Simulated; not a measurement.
Structure data:

```xyz
24
Lattice="7.4830 0.0000 0.0000 -3.7415 6.4805 0.0000 0.0000 0.0000 10.7142" Properties=species:S:1:pos:R:3 pbc="T T T"
In    0.0000    4.3203   10.0384
In    0.0000    4.3203    4.2473
P     2.0713    3.1245    3.0045
P     3.7415    0.2315    3.0045
P     5.4117    3.1245    3.0045
P    -2.0713    5.5162    0.5669
P     2.0713    5.5162    0.5669
P     0.0000    1.9286    0.5669
In    0.0000    0.0000    2.8955
In    0.0000    0.0000    7.8187
P    -1.6702    5.2846    6.5759
P     0.0000    2.3917    6.5759
P     1.6702    5.2846    6.5759
P     5.4117    1.1958    4.1383
P     2.0713    1.1958    4.1383
P     3.7415    4.0888    4.1383
In    3.7415    2.1602    6.4669
In    3.7415    2.1602    0.6759
P     5.8128    0.9643   10.1474
P     3.7415    4.5518   10.1474
P     1.6702    0.9643   10.1474
P     1.6702    3.3560    7.7097
P    -1.6702    3.3560    7.7097
P     0.0000    6.2489    7.7097
```

> Describe what this structure looks like.

Composition: InP$_{3}$. The lattice is rhombohedral (trigonal R) and the space group R-3m (No. 166). Atoms per cell: 24 (6 In, 18 P). Each In atom has six P at 2.70 to 3.02 Å around it. Each P atom is coordinated by two In and two P (2.70 to 3.02 Å to In, 2.24 Å to P). The bonds build a three-dimensional framework.

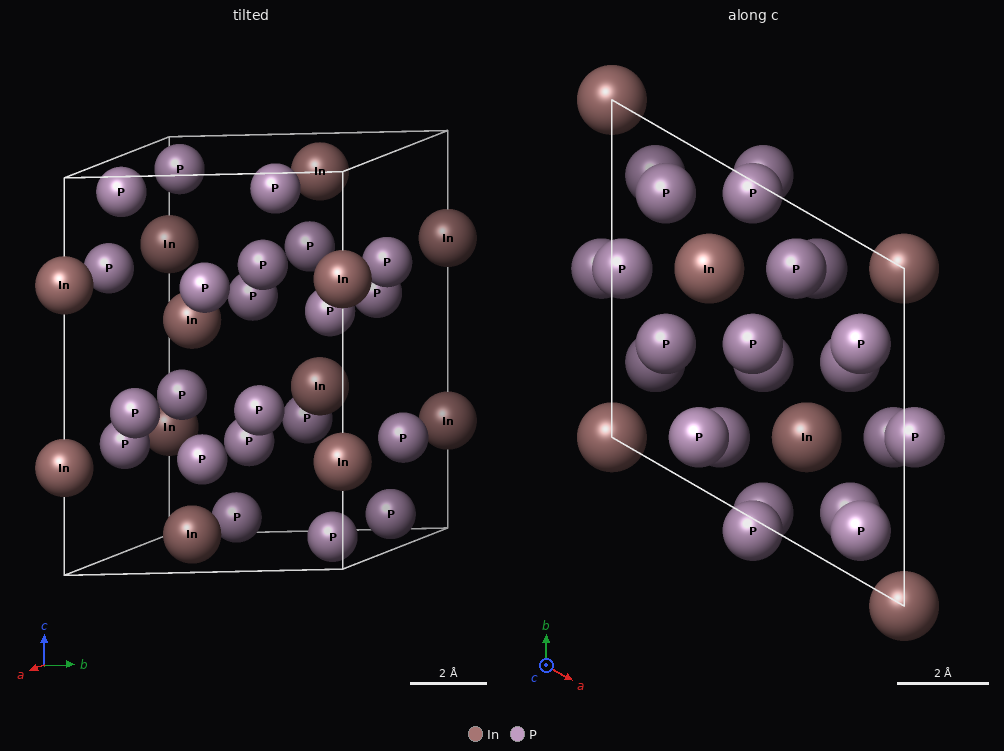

Shown here is a spheres-only view of the crystal, taken slightly off an axis and along the c axis. Atoms at the boundary of the conventional unit cell (the box) are drawn once for each face, edge or corner they touch. Colours: indium brown, phosphorus pink.

Origin of the cell: a structure as deposited in the Crystallography Open Database. The cell was then strained or its atoms displaced on purpose. A calculation with the program used it as input.

The r2SCAN single point behind this (8 atoms in its input) took 11 s on 2 threads of virtual AMD Turin (Zen 5), with a peak memory of 0.95 GiB. The command was `dft run input.yaml --threads 2 --pin off --max-ram 5120MiB --backend cpu --events-out ev --progress --plain --runs-dir out`. The host was shared with other jobs. The program was a development build.
